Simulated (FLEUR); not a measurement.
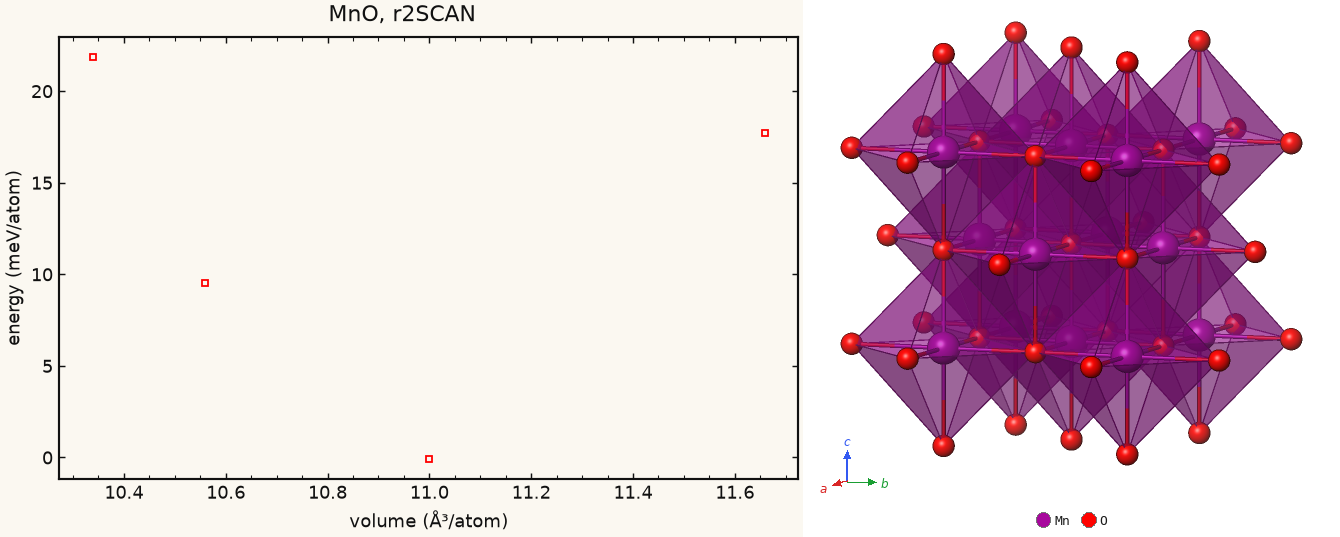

Plotted: energy against volume for MnO, space group Fm-3m (No. 225). The conventional cell is drawn beside the plot.

Cell as given: a = 3.145 Å, b = 3.145 Å, c = 3.145 Å, α = 60.00°, β = 60.00°, γ = 60.00°; 2 atoms.

Method: all-electron LAPW DFT, collinear spins; energies at scaled volumes of the given cell, shape and fractions fixed, counted from the fit's minimum, third-order Birch-Murnaghan fit (FLEUR MaX-R8.1 (later development tree)). Level: r2SCAN, collinear spin.

k mesh 10×10×10; occupations Fermi–Dirac; smearing width 0.05 eV; potentials all electron; program settings basis FLAPW, kmax 4.58 1/bohr.

The point at volume 11.44 Å³/atom is left out of the plot. What does the calculation give there?

```csv
volume (Å³/atom),energy (meV/atom)
11.44,8.14
```
